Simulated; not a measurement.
System: Si₂W, space group I4/mmm (No. 139).

Structure:
```xyz
12
Lattice="-1.6145 1.6145 -3.9334 -3.2290 0.0000 0.0000 -1.6145 11.3015 3.9334" Properties=species:S:1:pos:R:3 pbc="T T T"
Si   -2.8929   10.5630    1.8131
Si   -1.2784    2.4905   -2.1203
Si   -4.5074    5.7195   -2.1203
Si   -2.8929    7.3340    1.8131
Si   -4.5074   12.1775    0.4824
Si   -1.2784    2.4905    0.4824
Si   -4.5074    5.7195    0.4824
Si   -4.5074    8.9485    0.4824
W    -2.8929    0.8760   -0.8189
W    -2.8929    4.1050   -0.8189
W    -2.8929    7.3340   -0.8189
W    -1.2784    8.9485    3.1145
```

Method: rigid opening of a crystal across a plane by lengthening cell vector c along the normal, one cut a cell, unrelaxed, by plane-wave density functional theory with PAW datasets, free energies less that of the undisturbed cell; scalar-relativistic. Level: PBE, no spin polarisation.

wave cutoff 420 eV; k mesh 11×15×4; occupations Gaussian; smearing width 0.15 eV; k shift (0, 0, 0) (mesh steps); start relaxed; height of the cut 0 (fraction of cell vector c).

Describe the result: the separation energy and traction against opening. The opening takes the values 0.0, 0.5, 1.0, 3.0 Å.

The separation energy rises from 0.0 mJ/m² at opening 0.0 Å to 6509.7 mJ/m² at 3.0 Å. The traction goes from 0.00 GPa at opening 0.0 Å to 5.01 GPa at 3.0 Å, not monotonically, with a high of 43.24 GPa at 0.5 Å.

```tsv
opening (Å)	separation energy (mJ/m²)	traction (GPa)
0.0	0.0	0.00
0.5	1471.7	43.24
1.0	3440.5	33.65
3.0	6509.7	5.01
```

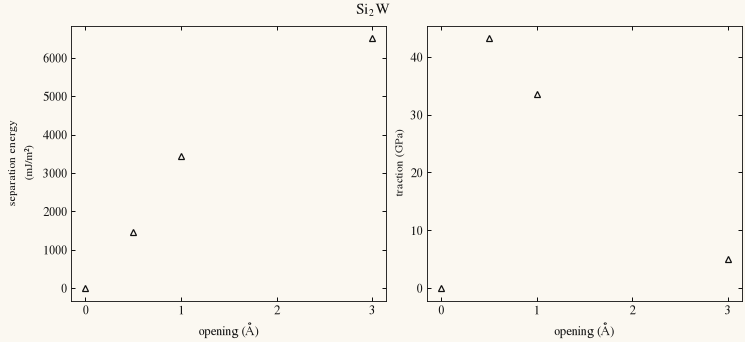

Cost: 4 of the runs behind this (PBE single point; inputs of 12 atoms) needed 61 s to 2.8 min of wall time each, on 2 threads of virtual AMD Turin (Zen 5). Launch command: `dft run input.yaml --threads 2 --pin off --max-ram 5120MiB --backend cpu --events-out ev --progress --plain --runs-dir out`. The hosts were shared, and the program was a development build.
